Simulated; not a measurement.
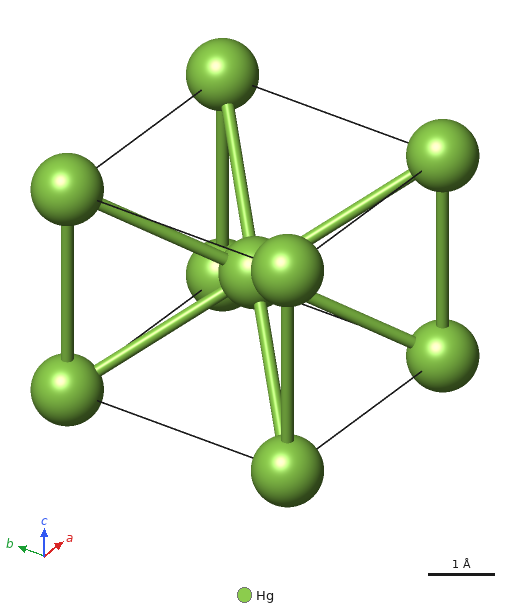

The starting point is a symmetric starting cell of Hg. A ball-and-stick model of the conventional cell (2 times the calculation's cell), seen from a free direction. Lengths and directions refer to the drawn axes.

Method: DFT PBE, scalar-relativistic, plane waves, PAW. Settings: plane-wave cutoff 420 eV; k-point mesh 16 × 16 × 16; occupations gaussian; smearing width 0.1 eV; no spin polarisation.

Change: The cell is strained by +4.8 % along c and −1.2 % across it (volume +2.2 %), the atoms keeping their fractional coordinates. No relaxation follows. The starting cell wasn't computed here and needn't be at equilibrium, so the pressure needn't be due to the change alone.

Q: What does the calculation give for the changed structure?

A: The pressure is −0.5 GPa (not all of it need come from the change, since the unchanged cell can be under pressure at this level too). All forces vanish by symmetry. Among the bonded contacts that change: Hg–Hg 3.605 → 3.777 Å, Hg–Hg 3.437 → 3.453 Å. The space group stays I4/mmm (No. 139).

The changed structure in the same view:

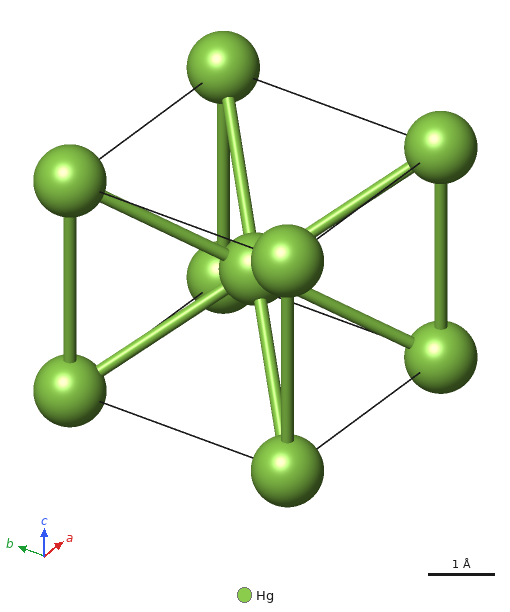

Time and hardware: the PBE single point behind this took 4.2 s of wall time on one thread (processor not recorded). Command: `dft run input.yaml --threads 1 --pin off --max-ram 1331MiB --backend cpu --events-out ev --progress --plain --runs-dir out`. The program was a development build.
